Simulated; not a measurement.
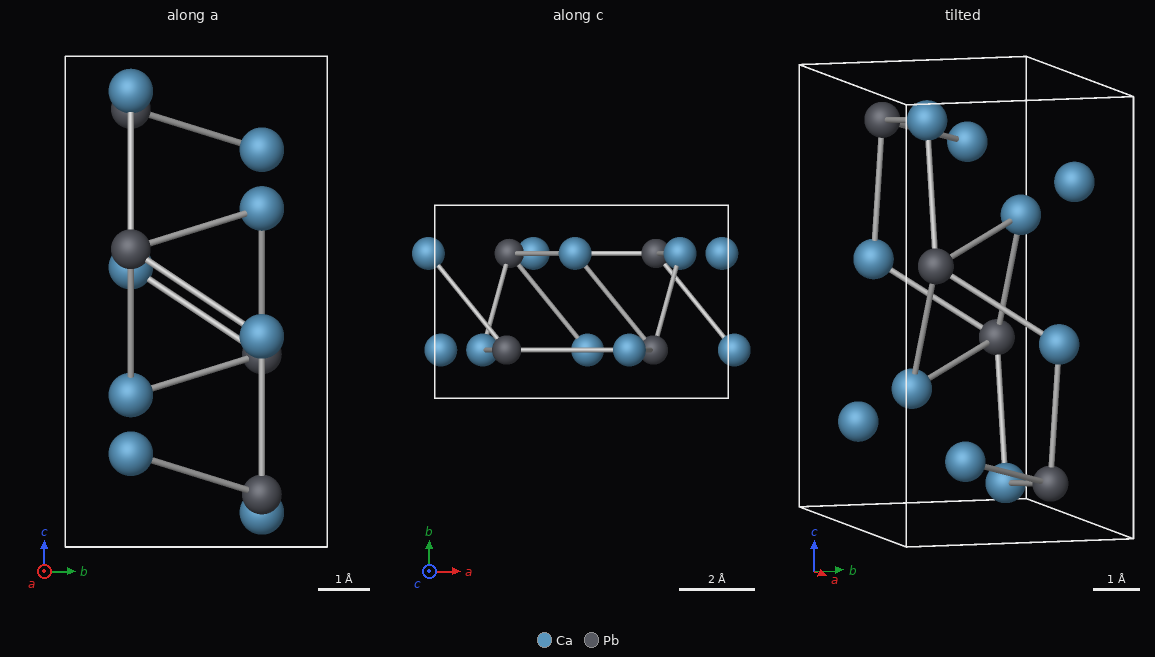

A ball-and-stick rendering, viewed along the a axis, along the c axis and slightly off an axis. The edges of the conventional unit cell are marked.

Caption:

The material is Ca2Pb. It is primitive orthorhombic, space group Pnma (No. 62). Counting shared atoms by their share gives 8 Ca, 4 Pb, or 12 atoms. Taking every contact within bonding distance, one finds Ca 3 to 4 (mean 3.5) and Pb 7.

It goes back to a structure listed in the Materials Project. The final geometry of a relaxation with DFT PBE, scalar-relativistic, plane waves, PAW is shown.

A run of the PBE cell relaxation behind this (12 atoms in its input) took 17 min of wall time on one thread of Arm Neoverse V1, with a peak memory of 1.4 GiB. The host was shared with other jobs. The program was a development build.
